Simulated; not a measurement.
**Geometry relaxation of WO3 (part 2 of 2)**

The same run, continued: WO3 (P4/nmm, 8 atoms in the cell); DFT PBE, scalar-relativistic, plane waves, PAW, no spin polarisation; cutoff 420 eV, 4×4×6 k-mesh, Gaussian smearing of 0.1 eV. The structure derives from an entry of the Crystallography Open Database.

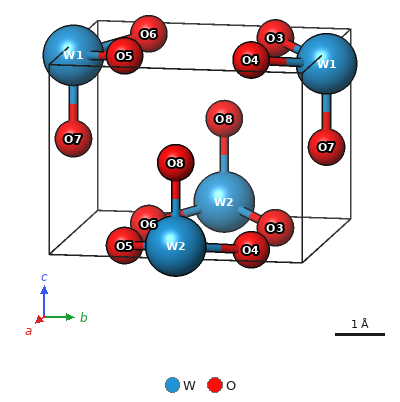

The geometry at step 3 of the log (ball-and-stick view of the cell of the calculation, seen at an oblique angle; atoms are numbered from 1 in the order of the input).

```
basis re-selected at this cell: Δ(F+E_penalty+E_count) = -1.739e-2 eV, ΔP = +0.260 GPa vs the last step (what re-selecting the basis moved, of the pressure what is left beyond the Pulay correction that the steps carried, after the strain that the cell walked since its last selection, with what the two solves' SCF thresholds leave and, on support functions, any second-order correction that the steps lacked; it is no measure of the basis error at this ecutwfc). This SCF's stress stands 4.10e-1 GPa from its target on what of the cell is left free (relax.cell.stress_tol is 5.00e-1 GPa) and its largest allowed force component is 2.63e-2 eV/Å (relax.f_tol is 5.00e-2 eV/Å): within both
SCF converged after 6 iterations
Free energy (F): -24176.770408 eV
Harris-Foulkes:  -24176.770408 eV  (|F-HF|=4.51e-10)
Internal energy: -24176.770408 eV  (E = F + TS)
E sigma→0 (E₀):  -24176.770408 eV
Entropy (-TS):   -0.000000 eV (-0.000 meV/atom)
Fermi energy:    6.078752 eV
--- Per-component energies (eV) ---
  E_band       = -724.189302
  E_kinetic    = 1937.183383
  E_local      = -5522.881488  (includes V_loc(G=0)·N_el)
  E_nonlocal   = 283.144276
  E_hartree    = 2035.856144
  E_xc         = -969.523663
  E_vxc        = -1032.532803  (∫ρ·V_xc dr)
  E_paw        = -18071.034684  (= ΣΔE_a)
  E_vpaw       = -460.828348  (= ΣTr[D̂ρ^β])
  E_aug_tail   = 0.014631  (compensation charges beyond the density's cutoff)
  E_ewald      = -3869.529007
  E_smearing   = -0.000000  (= −TS)
  E_closure    = -0.000000  (closes the sum)
  Σ components = -24176.770408   (vs F -24176.770408, Δ=0.00e0)
--- Forces (eV/Å), atoms counted from 1 ---
  atom   1  W      0.00000000     0.00000000    -0.02634071
  atom   2  W      0.00000000     0.00000000     0.02634071
  atom   3  O     -0.00000000     0.00000000     0.00000000
  atom   4  O     -0.00000000     0.00000000     0.00000000
  atom   5  O     -0.00000000     0.00000000     0.00000000
  atom   6  O     -0.00000000     0.00000000     0.00000000
  atom   7  O      0.00000000     0.00000000     0.01980472
  atom   8  O      0.00000000     0.00000000    -0.01980472
  max |Σ_I F_I| component: 1.77e-28 eV/Å
--- Stress (GPa, compression-positive) ---
        0.113443       0.000000       0.000000
        0.000000       0.113443       0.000000
        0.000000       0.000000       0.409745
  P = ⅓ Tr σ = 0.2122 GPa (2.122 kbar)
--- Band table (eV; the first three rows and the last of 24) ---
  k-point 0: bands = ["-69.0207", "-69.0203", "-33.3524", "-33.3485", "-33.2912", "-33.2912", "-33.2250", "-33.2250", "-12.6292", "-11.8713", "-11.8409", "-11.6950", "-10.7228", "-10.7228", "-1.2770", "-1.0074", "0.2861", "1.7414", "1.7414", "2.5236", "2.8680", "2.8680", "3.0384", "3.0384", "3.1466", "4.1923", "4.1982", "4.1982", "4.5761", "4.6538", "4.6538", "5.7664", "6.3831", "7.3810", "7.3810", "10.4317", "10.6329", "10.6329", "11.0410", "11.0879"]
  k-point 1: bands = ["-69.0207", "-69.0203", "-33.3620", "-33.3580", "-33.2907", "-33.2907", "-33.2246", "-33.2246", "-12.5526", "-11.8375", "-11.6614", "-11.5592", "-10.7189", "-10.7189", "-1.2771", "-1.0067", "0.3041", "1.2486", "1.2486", "1.5982", "2.1103", "2.7809", "2.7809", "3.1091", "3.1091", "3.9154", "4.4686", "4.4686", "4.5253", "4.6576", "4.6576", "5.7671", "6.3861", "7.9580", "7.9580", "10.7315", "10.7315", "11.0391", "11.0879", "11.5171"]
  k-point 2: bands = ["-69.0206", "-69.0202", "-33.3810", "-33.3767", "-33.2896", "-33.2896", "-33.2237", "-33.2237", "-12.4412", "-11.8308", "-11.2193", "-11.1814", "-10.7111", "-10.7111", "-1.2763", "-1.0065", "0.0366", "0.3352", "0.3411", "0.6362", "0.6362", "2.5092", "2.5092", "3.0134", "3.0134", "3.6465", "4.4258", "4.6380", "4.6380", "5.1405", "5.1405", "5.7706", "6.3916", "8.9926", "8.9926", "11.0190", "11.0190", "11.0354", "11.0873", "12.7800"]
  k-point 23: bands = ["-69.0204", "-69.0204", "-33.3883", "-33.3883", "-33.2931", "-33.2931", "-33.2198", "-33.2198", "-12.0920", "-12.0920", "-10.9575", "-10.9575", "-10.7451", "-10.7451", "-1.1594", "-1.1594", "-0.5659", "-0.5659", "0.3477", "0.3477", "2.2849", "2.2849", "2.3873", "2.3873", "3.3613", "3.3613", "3.8203", "3.8203", "3.9977", "3.9977", "5.3967", "5.3967", "9.5111", "9.5111", "9.7316", "9.7316", "11.2170", "11.2170", "12.3434", "12.3434"]
--- Relaxed structure (3 steps of the walk, 3 accepted, 1 SCFs on fresh bases) ---
  F+E_penalty+E_count = -24176.77040827 eV   max|allowed force component| = 2.634e-2 eV/Å   (the final SCF, on the basis selected at the relaxed cell)
  cell:  # Å, volume = 114.2281 Å³
    - [5.345820591214723, -4.254738429679952e-34, 0.0]
    - [4.254738429679952e-34, 5.345820591214723, 0.0]
    - [0.0, 0.0, 3.9970922777506996]
  atoms:
    - { symbol: W, position: [0.5, -2.482611196098764e-36, 0.9329306547828512] }
    - { symbol: W, position: [2.5961019936347073e-35, 0.5, 0.06706934521714872] }
    - { symbol: O, position: [0.25, 0.7500000000000001, 1.377709242938974e-20] }
    - { symbol: O, position: [0.7500000000000001, 0.7500000000000001, 1.377709242938974e-20] }
    - { symbol: O, position: [0.7500000000000001, 0.25, 1.377709242938974e-20] }
    - { symbol: O, position: [0.25, 0.25, 1.377709242938974e-20] }
    - { symbol: O, position: [0.5, -2.127952453798933e-37, 0.4940744061167804] }
    - { symbol: O, position: [5.660353527105182e-35, 0.5, 0.5059255938832196] }
```

Trajectory as extended XYZ (Å, eV, eV/Å), 4 frames, from step=1 to step=4
```
8
Lattice="5.3031 0.0000 0.0000 0.0000 5.3031 0.0000 0.0000 0.0000 3.9348" Properties=species:S:1:pos:R:3:forces:R:3 step=1 energy=-24176.68052 pressure_GPa=7.64
W     2.6515    0.0000    3.6735    0.0000   0.0000   0.7362
W     0.0000    2.6515    0.2613    0.0000   0.0000  -0.7362
O     1.3258    3.9773    0.0000    0.0000   0.0000   0.0000
O     3.9773    3.9773    0.0000    0.0000   0.0000   0.0000
O     3.9773    1.3258    0.0000    0.0000   0.0000   0.0000
O     1.3258    1.3258    0.0000    0.0000   0.0000   0.0000
O     2.6515    0.0000    1.9438    0.0000   0.0000  -1.0579
O     0.0000    2.6515    1.9910    0.0000   0.0000   1.0579
8
Lattice="5.3516 0.0000 0.0000 0.0000 5.3516 0.0000 0.0000 0.0000 3.9969" Properties=species:S:1:pos:R:3:forces:R:3 step=2 energy=-24176.75141 pressure_GPa=-0.49
W     2.6758    0.0000    3.7310    0.0000   0.0000  -0.0229
W     0.0000    2.6758    0.2658    0.0000   0.0000   0.0229
O     1.3379    4.0137    0.0000    0.0000   0.0000   0.0000
O     4.0137    4.0137    0.0000    0.0000   0.0000   0.0000
O     4.0137    1.3379    0.0000    0.0000   0.0000   0.0000
O     1.3379    1.3379    0.0000    0.0000   0.0000   0.0000
O     2.6758    0.0000    1.9765    0.0000   0.0000   0.0217
O     0.0000    2.6758    2.0203    0.0000   0.0000  -0.0217
8
Lattice="5.3458 0.0000 0.0000 0.0000 5.3458 0.0000 0.0000 0.0000 3.9971" Properties=species:S:1:pos:R:3:forces:R:3 step=3 energy=-24176.75301 pressure_GPa=-0.05
W     2.6729    0.0000    3.7290    0.0000   0.0000  -0.0258
W     0.0000    2.6729    0.2681    0.0000   0.0000   0.0258
O     1.3365    4.0094    0.0000    0.0000   0.0000   0.0000
O     4.0094    4.0094    0.0000    0.0000   0.0000   0.0000
O     4.0094    1.3365    0.0000    0.0000   0.0000   0.0000
O     1.3365    1.3365    0.0000    0.0000   0.0000   0.0000
O     2.6729    0.0000    1.9749    0.0000   0.0000   0.0196
O     0.0000    2.6729    2.0222    0.0000   0.0000  -0.0196
8
Lattice="5.3458 0.0000 0.0000 0.0000 5.3458 0.0000 0.0000 0.0000 3.9971" Properties=species:S:1:pos:R:3:forces:R:3 step=4 energy=-24176.77041 pressure_GPa=0.21
W     2.6729    0.0000    3.7290    0.0000   0.0000  -0.0263
W     0.0000    2.6729    0.2681    0.0000   0.0000   0.0263
O     1.3365    4.0094    0.0000    0.0000   0.0000   0.0000
O     4.0094    4.0094    0.0000    0.0000   0.0000   0.0000
O     4.0094    1.3365    0.0000    0.0000   0.0000   0.0000
O     1.3365    1.3365    0.0000    0.0000   0.0000   0.0000
O     2.6729    0.0000    1.9749    0.0000   0.0000   0.0198
O     0.0000    2.6729    2.0222    0.0000   0.0000  -0.0198
```

This output came from the following input.

Input
```yaml
crystal:
  lattice:
    - [5.3031005217, 0.0, 0.0]
    - [0.0, 5.3031005217, 0.0]
    - [0.0, 0.0, 3.9348003871]
  atoms:
    - { symbol: W, position: [0.5, 0.0, 0.9336] }
    - { symbol: W, position: [0.0, 0.5, 0.0664] }
    - { symbol: O, position: [0.25, 0.75, 0.0] }
    - { symbol: O, position: [0.75, 0.75, 0.0] }
    - { symbol: O, position: [0.75, 0.25, 0.0] }
    - { symbol: O, position: [0.25, 0.25, 0.0] }
    - { symbol: O, position: [0.5, 0.0, 0.494] }
    - { symbol: O, position: [0.0, 0.5, 0.506] }
basis:
  ecutwfc: 420
kpoints:
  mp_grid: { grid: [4, 4, 6] }
hamiltonian:
  xc: pbe
scf:
  occupations: { method: gaussian, width: 0.1 }
output:
  forces: true
  stress: true
  eigenvalues: true
relax:
  adjacent_minimum: "off"
  f_tol: 0.05
  max_steps: 80
  cell: { stress_tol: 0.5 }
```

Run as:
```bash
dft run input.yaml --threads 4 --pin off --max-ram 9216MiB --backend cpu --events-out ev --progress --plain --runs-dir out
```

Results in brief

```csv
quantity,value
outcome,converged
space group (tolerance 0.01 Å),P4/nmm (129)
electrons treated,64
free energy,−24176.7704 eV
Fermi energy,6.079 eV
gap on the k-point mesh,0.61 eV
pressure,0.21 GPa
final volume,114.23 Å³
largest force (length of the vector) at the end,0.026 eV/Å
final cell,"a = 5.346 Å, b = 5.346 Å, c = 3.997 Å, α = 90.00°, β = 90.00°, γ = 90.00°"
hardware,"4 threads of Arm Neoverse V2, 24 GiB of memory available, shared host"
wall time,7.1 s (CPU time 27 s)
peak memory,0.47 GiB
```

Spin–orbit coupling is left out, which matters for W.
